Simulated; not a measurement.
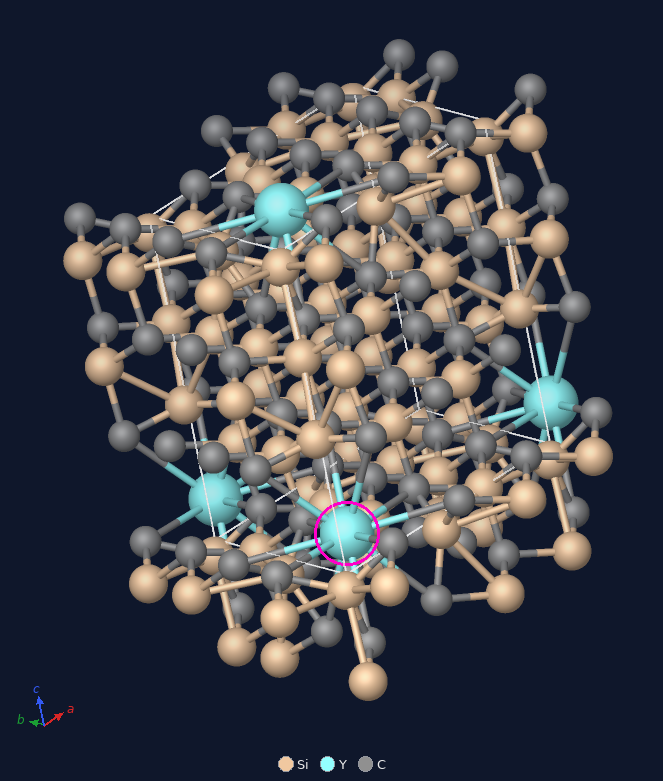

Drawn in the ball-and-stick manner and seen slightly off an axis. Thin lines show the simulation cell, with boundary atoms drawn in all their periodic places. Atoms just outside the outline that bond to atoms inside are added.

The cell measures a = 9.24 Å, b = 9.24 Å, c = 9.24 Å, α = 60.00°, β = 60.00°, γ = 60.00°.

The composition is YSi₂₇C₂₆.

Question: Which of the Bravais lattices applies?

Answer: Face-centred cubic.

Question: Describe the connectivity.

Answer: The bonds build a three-dimensional framework.

The model was built from a structure as deposited in the Crystallography Open Database, repeated into a supercell with a point defect put in. The atoms were relaxed in a fixed cell with DFT, PBE, plane-wave PAW, scalar-relativistic.

At this level of theory the cell isn't at rest (compressed, at 9 GPa), so its distances can differ from those at equilibrium, the more so the softer the solid.

Timing: the run behind this (54 atoms in its input) took 2.8 min (wall time) on one thread of Intel Xeon 6975P-C (Granite Rapids), with a peak memory of 1.2 GiB. The host was shared, so the time is rough. The program was a development build.
